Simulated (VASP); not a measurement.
```yaml
crystal:
  lattice:
    - [0.00000, -3.08801, 0.00000]
    - [-5.54853, 0.00000, 0.00000]
    - [0.00000, 0.00000, -6.38820]
  atoms:
    - { symbol: Rh, position: [0.26502, 0.49315, 0.70623] }
    - { symbol: Rh, position: [0.75676, 0.49765, 0.29552] }
    - { symbol: Rh, position: [0.26067, 0.99943, 0.79147] }
    - { symbol: Rh, position: [0.75522, 0.99868, 0.20151] }
    - { symbol: Si, position: [0.25366, 0.67985, 0.05572] }
    - { symbol: Si, position: [0.76556, 0.30416, 0.94912] }
    - { symbol: Si, position: [0.23259, 0.18027, 0.45487] }
    - { symbol: Si, position: [0.76926, 0.81803, 0.55306] }
```

Space group P1; a structure from a database of computed crystals, not necessarily the ambient phase; changed on purpose from its base cell (atoms moved at random by about 0.05 A); not relaxed (largest force 1.2 eV/Å); computed pressure about 5 GPa in this cell.

Level of theory: Kohn-Sham DFT of a periodic cell, PBE, VASP PAW PBE potentials, recommended (VASP).

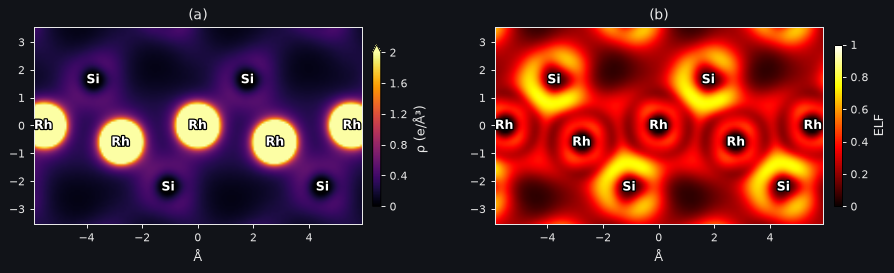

SiRh. (a) valence charge density (pseudo); (b) electron localisation function on the (100) plane of the conventional cell.

Core electrons are frozen (PAW), and the valence fields are smoothed inside the atomic spheres.

> Interpret the plot.

- The section cuts through Rh and Si sites.
- Si–Rh (2.34 Å): the density is about 0.6 e/Å³ at the midpoint; the ELF peaks at about 0.75 in the valence shell of Si, 0.8 Å from its nucleus, and is about 0.45 at the midpoint.
- Si–Rh (2.46 Å): ρ at the midpoint is about 0.5 e/Å³; the ELF peaks at about 0.75 in the valence shell of Si, 0.8 Å from its nucleus, and is about 0.45 at the midpoint.
- Between the atoms the lowest density in this plane is 0.08 e/Å³.

Timing: the PBE single point behind this (8 atoms in its input) took 5.5 min of wall time on one MPI rank of AMD EPYC 9R45 (Zen 5). Launch command: `mpirun -np 1 vasp_std > vasp.out`. The host was shared with other jobs.
